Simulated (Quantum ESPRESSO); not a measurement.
Input file:

```
&CONTROL
  calculation = 'scf'
  prefix = 'pwscf'
  outdir = './tmp'
  pseudo_dir = './pseudo'
  tprnfor = .true.
  tstress = .true.
  disk_io = 'low'
/
&SYSTEM
  ibrav = 0
  nat = 2
  ntyp = 2
  ecutwfc = 55
  ecutrho = 440
  nbnd = 9
  input_dft = 'pw86pbe'
  occupations = 'smearing'
  smearing = 'gaussian'
  degauss = 0.00367493
  vdw_corr = 'grimme-d3'
  dftd3_version = 4
/
&ELECTRONS
  conv_thr = 4d-10
  electron_maxstep = 120
  mixing_beta = 0.5
/
ATOMIC_SPECIES
As    74.9216 As.pbe-n-rrkjus_psl.0.2.UPF
Al    26.9815 Al.pbe-n-kjpaw_psl.1.0.0.UPF
CELL_PARAMETERS angstrom
   0.0516910000    2.9026060000    2.9017500000
   2.7945170000    0.0481440000    2.9052960000
   2.7713200000    2.8829560000    0.0713410000
ATOMIC_POSITIONS crystal
As     0.7500000000    0.7500000000    0.7500000000
Al     0.0000000000    0.0000000000    0.0000000000
K_POINTS automatic
8 8 8 0 0 0
```

Command:

```sh
OMP_NUM_THREADS=1 pw.x -in pw.in > pw.out
OMP_NUM_THREADS=1 pp.x -in pp_density.in > pp_density.out
OMP_NUM_THREADS=1 pp.x -in pp_potential.in > pp_potential.out
OMP_NUM_THREADS=1 pw.x -in nscf.in > nscf.out
OMP_NUM_THREADS=1 dos.x -in dos.in > dos.out
```

Below, planes, directions and counts refer to the conventional cell (a = 3.93 Å, b = 3.96 Å, c = 4.00 Å, α = 92.27°, β = 117.62°, γ = 118.88°).

Space group P1; computed pressure about 3 GPa in this cell.

Method: Kohn-Sham DFT of a periodic cell, PW86PBE with D3(BJ), SSSP 1.3 efficiency PBE (Quantum ESPRESSO).

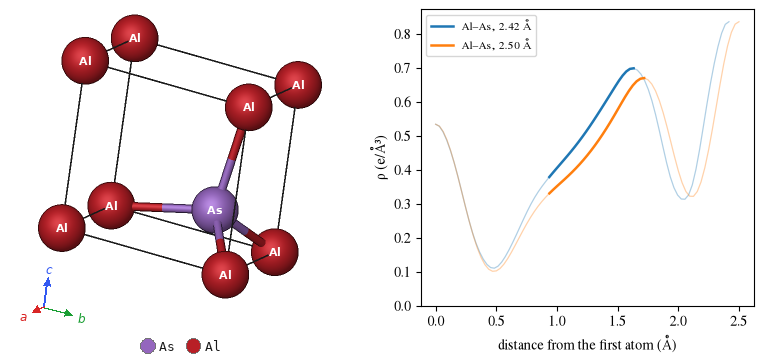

AlAs. Valence electron density along straight lines between neighbouring atoms. Thin, pale parts lie inside the atomic spheres. The structure is drawn too.

The density is the valence pseudo-density of a pseudopotential calculation; it isn't the true density close to the nuclei.

What can be read from the curves?

Answer. Al–As (2.42 Å): ρ is about 0.5 e/Å³ halfway.
Al–As (2.50 Å): the density is about 0.44 e/Å³ at the midpoint.

The Quantum ESPRESSO run behind this (2 atoms in its input) took 5.8 min (wall time) on one thread of Arm Neoverse V1. The host was shared with other jobs, which can slow a run. Quantum ESPRESSO was version 7.5.
